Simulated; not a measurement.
## Electronic structure of ZnSe in real space

```
Zn Se
1.0
     0.00000    4.02595    0.00000
    -4.02595    0.00000    0.00000
     0.00000    0.00000    5.52940
Zn Se
2 2
Direct
  0.98281 0.00000 0.98850
  0.48281 0.50000 0.98850
  0.51423 0.00000 0.27767
  0.01423 0.50000 0.74138
```

Space group Pm; a cell that goes back to a database of computed crystals (as listed there, or changed since), not necessarily the ambient phase; not relaxed (largest force 1.3 eV/Å).

The calculation used an electronic-structure code, DFT PBEsol, scalar-relativistic, plane waves, PAW.

The density is the valence pseudo-density of a PAW calculation; it isn't the true density close to the nuclei.

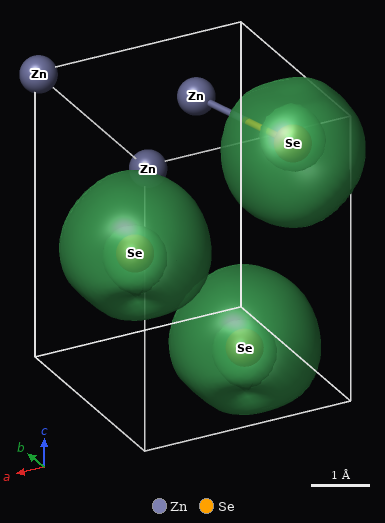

Figure 1. Isosurface of the electron localisation function at 0.65 (green), seen at an oblique angle. Only the valence region is drawn (cores and ρ < 0.01 e/Å³ removed). Sticks mark near contacts.

**Where are the electrons localised?**

The ELF exceeds this value in two regions wrapped around Se (the valence shell of each), counted in one cell of 4 atoms. Regions shared between cells count once.


Zn–Se (2.33 Å): the ELF is about 0.55 at the midpoint. Zn–Se (2.44 Å): the ELF is about 0.55 at the midpoint.

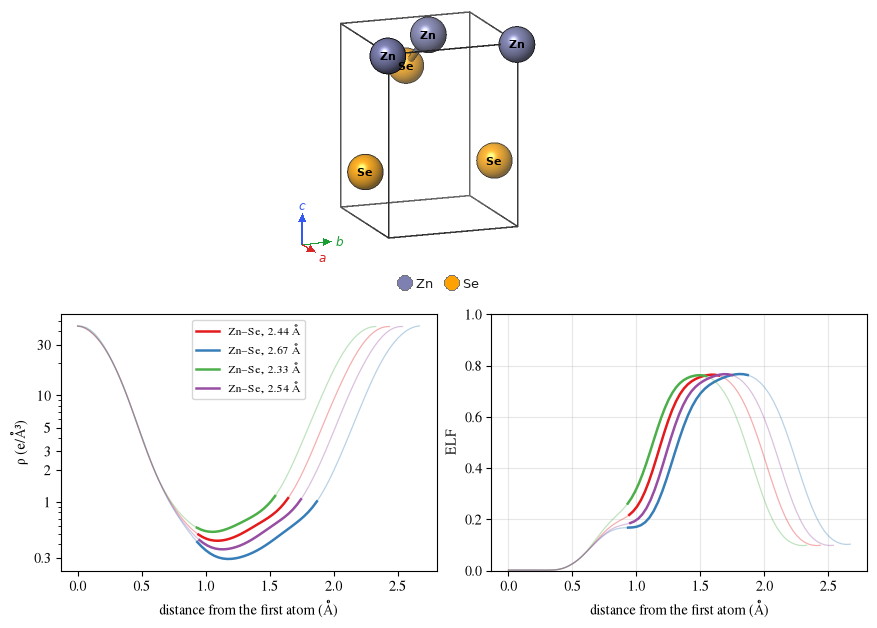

Figure 2. Valence charge density (pseudo) and ELF along straight lines between neighbouring atoms. Thin, pale parts lie inside the atomic spheres. The structure is drawn too.

**Compare the contacts.**

Zn–Se (2.44 Å): ρ at the midpoint is about 0.47 e/Å³; the ELF is about 0.55 at the midpoint.
Zn–Se (2.67 Å): ρ at the midpoint is about 0.32 e/Å³; the ELF is about 0.50 at the midpoint.
Zn–Se (2.33 Å): the density is about 0.56 e/Å³ at the midpoint; the ELF is about 0.55 at the midpoint.
Zn–Se (2.54 Å): the density is about 0.39 e/Å³ at the midpoint; the ELF is about 0.50 at the midpoint.

**Metal or insulator at this level of theory?**

It is gapped, with a Kohn–Sham gap of 1.6 eV at the computed k-points (the band edges may lie off the mesh, which would make the gap smaller).

Timing: the PBEsol single point behind this (4 atoms in its input) took 15 s (wall time) on 2 threads of Intel Xeon 6975P-C (Granite Rapids), with a peak memory of 0.69 GiB. The command was `dft run input.yaml --threads 2 --pin off --max-ram 4096MiB --backend cpu --events-out ev --progress --plain --runs-dir out`. The host was shared, and the program was a development build.
